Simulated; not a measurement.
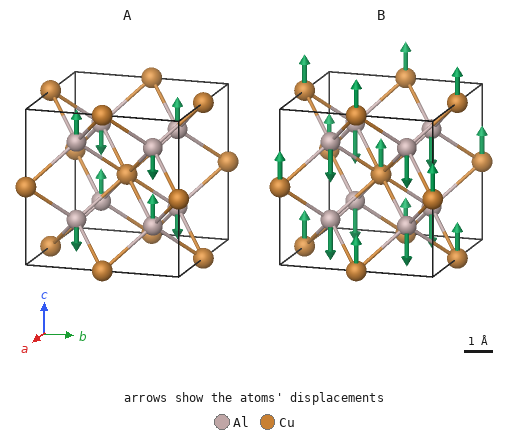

Modes of a crystal of Al2Cu, space group Fm-3m (No. 225), at the zone centre (one member of each degenerate set). The green arrows are the displacements of the atoms (eigenvector over the root of the mass), of arbitrary overall length and sign. Style: ball-and-stick. Shown: the conventional cell (4 times the calculation's cell), slightly off an axis. Lengths and directions refer to the drawn axes.

Level of theory: DFT r2SCAN, scalar-relativistic, plane waves, PAW.

> Give the symmetry species and the selection rules of each.

A is T₂g, Raman-active by symmetry (291 cm⁻¹). B is T₁u, infrared-active by symmetry (269 cm⁻¹). The crystal has a centre of inversion, so no mode is both. In a metal the free carriers screen the infrared response.

The r2SCAN phonon run behind this took 2.8 min on 2 threads of Intel Xeon Platinum 8375C (Ice Lake), with a peak memory of 1.7 GiB. The host was shared, and the program was a development build.
